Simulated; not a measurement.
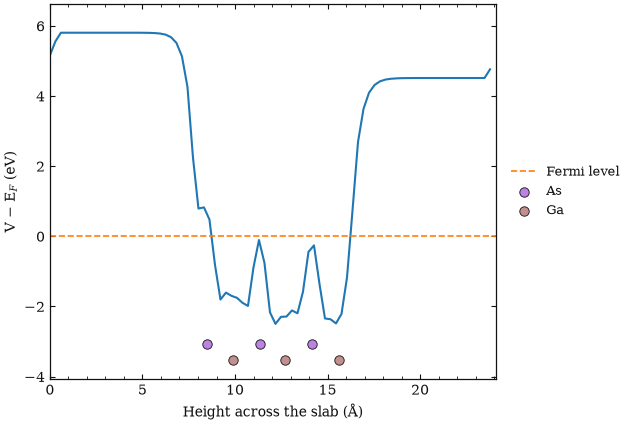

Plane-averaged electrostatic potential energy of an electron across the slab; circles at the bottom mark the heights of the atoms (positions after relaxation).

Input of the run:

```
crystal:
  lattice:
    - [4.0010046544, 0.0, 0.0]
    - [0.0, 4.0010046544, 0.0]
    - [0.0, 0.0, 24.0728438066]
  atoms:
    - { symbol: As, position: [0.0, 0.5, 0.3530949674] }
    - { symbol: Ga, position: [0.5, 0.5, 0.4118569805] }
    - { symbol: As, position: [0.5, 0.0, 0.4706189935] }
    - { symbol: Ga, position: [0.0, 0.0, 0.5293810065] }
    - { symbol: As, position: [0.0, 0.5, 0.5881430195] }
    - { symbol: Ga, position: [0.5, 0.5, 0.6469050326] }
basis:
  ecutwfc: 420
kpoints:
  mp_grid: { grid: [7, 7, 1] }
hamiltonian:
  xc: pbesol
scf:
  occupations: { method: gaussian, width: 0.05 }
output:
  forces: true
  eigenvalues: true
  write_density: true
  write_potential: true
  elf: true
  volumetric_format: npy
relax:
  adjacent_minimum: "off"
  f_tol: 0.03
  max_steps: 70
  constraints: [{ sites: [0, 1, 2] }]
efield:
  axis: 3
  dipole_correction: true
  ramp_width: 0.04
```

Launched with:
```bash
dft run input.yaml --threads 2 --pin off --max-ram 5120MiB --backend cpu --events-out ev --progress --plain --runs-dir out
```

**Read off the work function of each face.**

The work function is 4.52 eV at the right face and 5.81 eV at the left.

**Do the two faces differ, and what does that say about the slab's dipole?**

The vacuum level is 1.29 eV higher at the left than at the right, so the slab carries a dipole along its normal; the ramp in the vacuum, at or near the edge of the plot, is the dipole correction that keeps each side flat.

**How thick are slab and vacuum?**

The outermost atoms are 7.1 Å apart, which leaves 16.9 Å of vacuum in a cell 24.1 Å high.

Time and hardware: a run of the PBEsol relaxation behind this (6 atoms in its input) needed 43 s of wall time on 2 threads of AMD EPYC 7R43 (Zen 3), with a peak memory of 0.73 GiB. The host was shared, and the program was a development build.
